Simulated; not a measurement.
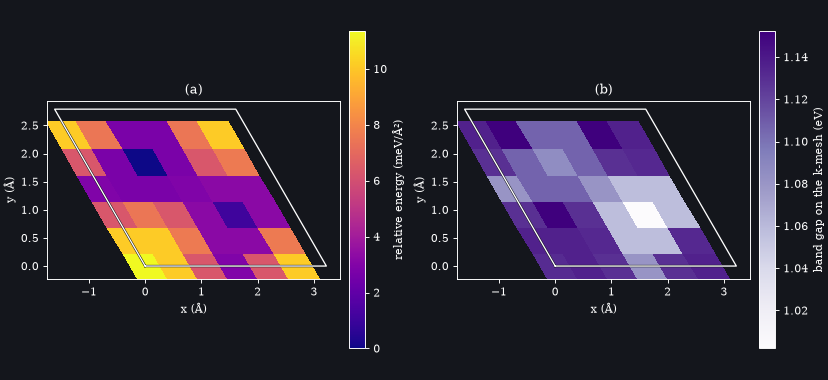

A bilayer of two WSeS sheets (1H type) (6 atoms in the cell). 
- The upper layer of a bilayer is slid over the lower one; relaxed at each slide: the heights of all atoms; the origin of the map has Se4 above S3.
- Places are given modulo a cell vector. The map is drawn in real space over the plane of the slide.
- The scan uses a 6 × 6 grid; 10 points were computed and 26 follow by symmetry.
- Energies: meV/Å², counted from the lowest grid point.
- These are results of an electronic-structure code, DFT PBE+D3(BJ), scalar-relativistic, plane waves, PAW, not measurements. Settings: cutoff 420 eV, k-mesh 9×9×1, gaussian smearing 0.05 eV, no spin polarisation.

Panel (a) is the energy and panel (b) the computed band gap on the k-mesh on the same grid.

The picture shows one coloured cell a grid point, the outline of one cell of the plane.

**How does the band gap on the k-mesh vary over the map, and what is it at the lowest grid point?**

It runs from 1.00 eV at (4/6, 2/6) of the cell vectors to 1.15 eV at (1/6, 2/6) of the cell vectors. At the lowest grid point, (2/6, 4/6) of the cell vectors, it is 1.09 eV.

Cost: the run behind this (6 atoms in its input) took 24 min of wall time on one thread of Arm Neoverse V1. Launch command: `dft run input.yaml --threads 1 --pin off --max-ram 3072MiB --backend cpu --events-out ev --progress --plain --runs-dir out`. The host was shared, and the program was a development build.
